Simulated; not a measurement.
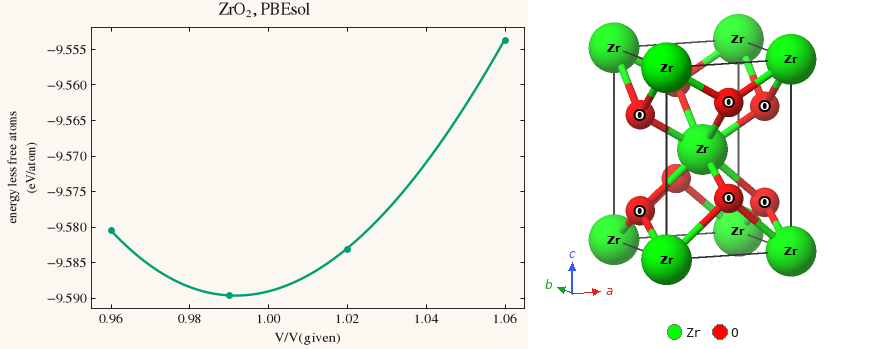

The picture above shows the energy less free atoms against V/V(given) for ZrO₂, space group P4_2/nmc (No. 137). The conventional cell is drawn beside the plot.

Starting cell:
```
Zr O
1.0
     3.59610    0.00000    0.00000
     0.00000    3.59610    0.00000
     0.00000    0.00000    5.17700
Zr O
2 4
Direct
  0.00000 0.00000 0.00000
  0.50000 0.50000 0.50000
  0.00000 0.50000 0.20300
  0.00000 0.50000 0.70300
  0.50000 0.00000 0.29700
  0.50000 0.00000 0.79700
```

How it was computed, with an electronic-structure code: periodic Kohn-Sham DFT of a crystal at fixed atoms, scaled to the stated factor times the given cell, energy less spherical unpolarised free atoms. Level: PBEsol.

method all-electron LAPW; relativity scalar; k mesh 6×6×4; occupations Fermi–Dirac; smearing width 0.01 eV; basis error target 0.5 (meV/atom); nucleus Gaussian.

V(given) is 11.16 Å³/atom.

Give the values behind the plot as a table.

| V/V(given) | energy less free atoms (eV/atom) |
| --- | --- |
| 0.96 | −9.5805 |
| 0.99 | −9.5897 |
| 1.02 | −9.5831 |
| 1.06 | −9.5537 |

Caveats: shape and atomic fractions are frozen while scaling, which makes layered, chain and framework solids too stiff.

Time and hardware: 4 timed runs behind this (inputs of 6 atoms) needed 46 to 48 s of wall time each, on 2 threads of Arm Neoverse V1. Launch command: `dft run input.yaml --threads 2 --pin off --max-ram 8192MiB --backend cpu --events-out ev --progress --plain --runs-dir out`. The hosts were shared with other jobs. The program was a development build.
